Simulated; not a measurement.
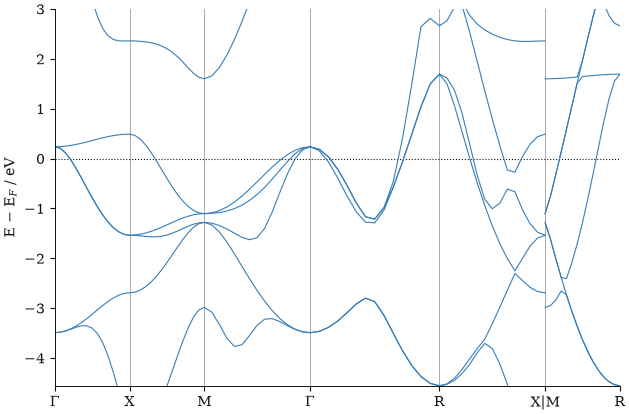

Band structure of CsCl-type RuAl, space group Pm-3m (No. 221), 2 atoms in the cell (cubic a = 2.992 Å). Level of theory: PBE, built-in PAW, no spin polarisation, no spin-orbit coupling, 9×9×9 k mesh, 420 eV cutoff, Fermi-Dirac smearing of 0.05 eV. Energies are counted from the Fermi level.

A metal: 3 bands cross the Fermi level along this path. Bands cross the Fermi level on every line of the path. At Γ the nearest levels lie 3.49 eV below and 0.24 eV above the Fermi level.

Time and hardware: the PBE band structure behind this (2 atoms in its input) took 1.3 s (wall time) on 2 threads of Arm Neoverse V1, with a peak memory of 0.28 GiB. The host was shared with other jobs. The program was a development build.
